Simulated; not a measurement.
The cell of BaTiO₃ in space group R3m. Origin of the cell: a calculation's input that goes back to an entry of the Crystallography Open Database (an earlier step may have relaxed or displaced it).

```xyz
15
Lattice="5.6547 0.0000 0.0000 -2.8274 4.8971 0.0000 0.0000 0.0000 6.9552" Properties=species:S:1:pos:R:3 pbc="T T T"
Ba    0.0000    0.0000    0.0000
Ti    0.0000    3.2648    1.0514
O     0.0000    4.8681    0.0804
O    -1.3885    2.4631    0.0804
O     1.3885    2.4631    0.0804
Ba    2.8274    1.6324    2.3184
Ti    0.0000    0.0000    3.3698
O     0.0000    1.6033    2.3988
O     1.4388    4.0955    2.3988
O    -1.4388    4.0955    2.3988
Ba    0.0000    3.2648    4.6368
Ti    2.8274    1.6324    5.6882
O     2.8274    3.2357    4.7172
O     1.4388    0.8307    4.7172
O     4.2159    0.8307    4.7172
```

Bond valence s = exp((R0 − d)/b), R0 fitted to published crystal structures with b = 0.37 Å; R0 in Å: Ba2+–O 2.279; Ti4+–O 1.801.

Question: Calculate the bond-valence sums (anions within 5 Å).

Answer:
```tsv
site	x, y, z	formal valence	bond-valence sum	difference
Ba1	0.000, 0.000, 0.000	+2	2.72	0.72
Ti1	0.333, 0.667, 0.151	+4	3.68	-0.32
O1	0.497, 0.994, 0.012	−2	2.13	0.13
```

The global instability index (root mean square of the differences over all atoms) is 0.37 v.u.: above 0.2, which by the usual rule of thumb marks a strained structure. The cell was not relaxed for this table, and a volume that is off by a few per cent shifts all sums together.

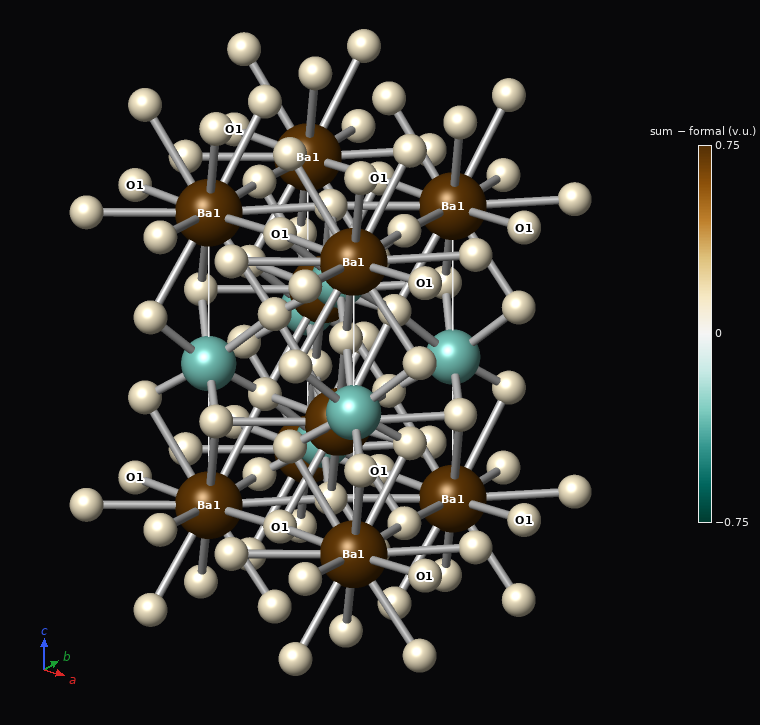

Atoms coloured by sum less the size of the formal valence, view slightly off an axis.

Run time: a run of the PBE single point behind this (5 atoms in its input) took 20 s on one thread of Arm Neoverse V2, with a peak memory of 0.49 GiB. Launch command: `dft run input.yaml --threads 1 --pin off --max-ram 2560MiB --backend cpu --events-out ev --progress --plain --runs-dir out`. The host was shared, and the program was a development build.
